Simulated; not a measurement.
System: MgS, space group Fm-3m (No. 225).

The given structure:
```xyz
2
Lattice="0.0000 2.6016 2.6016 2.6016 0.0000 2.6016 2.6016 2.6016 0.0000" Properties=species:S:1:pos:R:3 pbc="T T T"
S     2.6016    2.6016    2.6016
Mg    0.0000    0.0000    0.0000
```

Calculation: plane-wave DFT, no spin polarisation; elastic constants in Voigt order on the axes of the given cell. Level: PBEsol.

```json
{"setting": "k mesh", "value": "8×8×8"}
{"setting": "occupations", "value": "fixed"}
{"setting": "potentials", "value": "built-in PAW"}
{"setting": "wave cutoff", "value": "420 eV"}
{"setting": "density cutoff", "value": "1680 eV"}
{"setting": "program settings", "value": "xc grid level 2, xc grid task forces"}
```

What does the calculation give for the Young's modulus as a function of direction in the xy, xz and yz planes?

Over all directions E runs from 127 to 129 GPa, a ratio of 1.02, so the solid is nearly isotropic. E is 127 GPa along x, y and z alike, and 129 GPa along the body diagonal x + y + z. The Hill averages are K = 74 GPa and G = 53 GPa; K/G = 1.40.

Stiffness matrix C (GPa), Voigt order:
|  | xx | yy | zz | yz | xz | xy |
| --- | --- | --- | --- | --- | --- | --- |
| xx | 143.8 | 39.5 | 39.5 | 0.0 | 0.0 | 0.0 |
| yy | 39.5 | 143.8 | 39.5 | 0.0 | 0.0 | 0.0 |
| zz | 39.5 | 39.5 | 143.8 | 0.0 | 0.0 | 0.0 |
| yz | 0.0 | 0.0 | 0.0 | 53.5 | 0.0 | 0.0 |
| xz | 0.0 | 0.0 | 0.0 | 0.0 | 53.5 | 0.0 |
| xy | 0.0 | 0.0 | 0.0 | 0.0 | 0.0 | 53.5 |

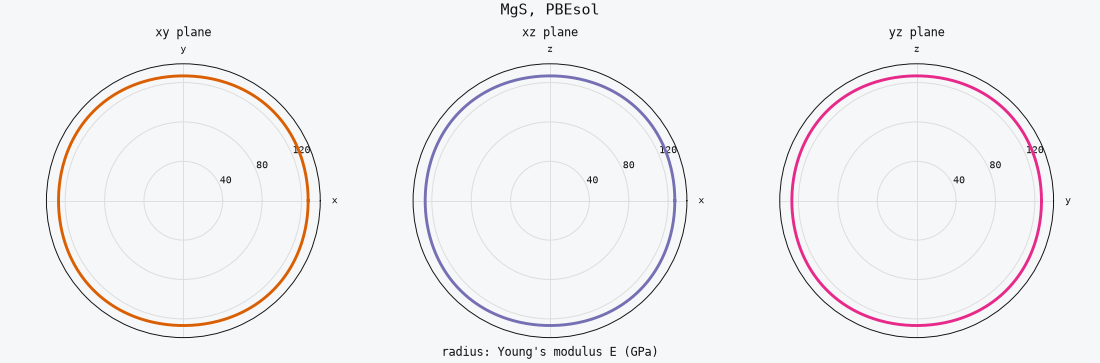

Time and hardware: the PBEsol elastic-constant run behind this (2 atoms in its input) took 4.2 s (wall time) on 2 threads of Arm Neoverse V1, with a peak memory of 0.32 GiB. Launch command: `dft run input.yaml --threads 2 --pin off --max-ram 5632MiB --backend cpu --events-out ev --progress --plain --runs-dir out`. The host was shared with other jobs. The program was a development build.
